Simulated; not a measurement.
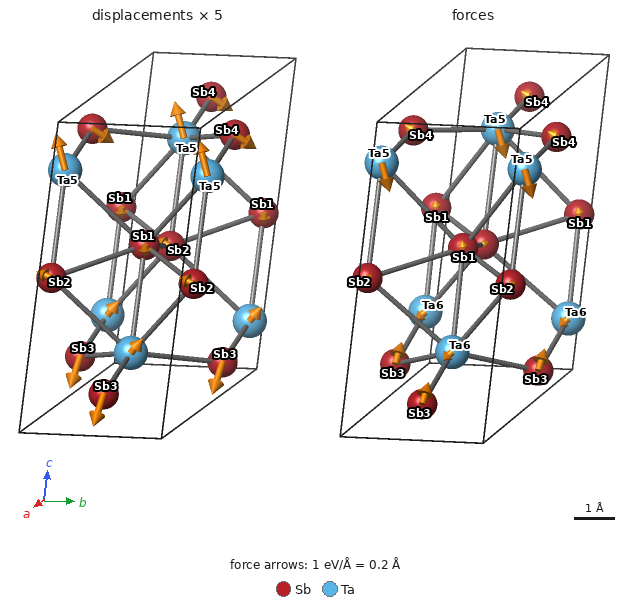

Left: crystalline TaSb$_{2}$ (built on the TaSb2-type type), with orange arrows for the displacements applied to it (without the part that the change of the cell carries along). Right: the displaced structure with the computed forces. Besides, the cell is strained by +2.0 % roughly along [0 2 −1], +0.6 % roughly along [1 3 2], −1.7 % along [2 −2 1] (volume +0.9 %). The picture is a ball-and-stick view of the conventional cell (2 times the calculation's cell), seen slightly off an axis. Lengths and directions refer to the drawn axes.

The calculation used DFT PBE, scalar-relativistic, plane waves, PAW. Settings: plane-wave cutoff 420 eV; k-point mesh 8 × 8 × 4; occupations gaussian; smearing width 0.05 eV; no spin polarisation.

Question: Describe the distortion and the response.

Answer: Atoms are displaced by up to 0.19 Å (root mean square over those that move 0.14 Å) relative to the cell: Sb3 0.19 Å roughly along [0 −1 −3], Ta5 0.19 Å along [1 −2 3]. No relaxation follows. Some distances before and after: Sb–Ta 2.937 → 2.691 to 3.109 Å, Sb–Ta 2.869 → 2.752 to 3.068 Å, Sb–Ta 2.916 → 2.845 to 3.093 Å, Sb–Sb 3.344 → 3.183 Å. The space group (tolerance 0.01 Å) goes from C2/m (No. 12) to P1 (No. 1). Energy change: +149 meV per atom. Pressure: 0.0 GPa before, 2.9 GPa after. The principal stresses (compression positive) are 6.1 GPa along [1 −3 0], 2.1 GPa along [1 1 2], 0.7 GPa roughly along [1 3 −1]. The largest force is 3.9 eV/Å, on Ta5, along [−1 2 −3]. The forces mostly point back along the displacements (cosine −0.95).

Wall times with 6 atoms in the input: PBE single point, 15 s; PBE cell relaxation, 36 s. They ran on 4 threads of Arm Neoverse V2. Launch command: `dft run input.yaml --threads 4 --pin off --max-ram 7168MiB --backend cpu --events-out ev --progress --plain --runs-dir out`. Each time covers all that its run computed. The hosts were shared, and the program was a development build.
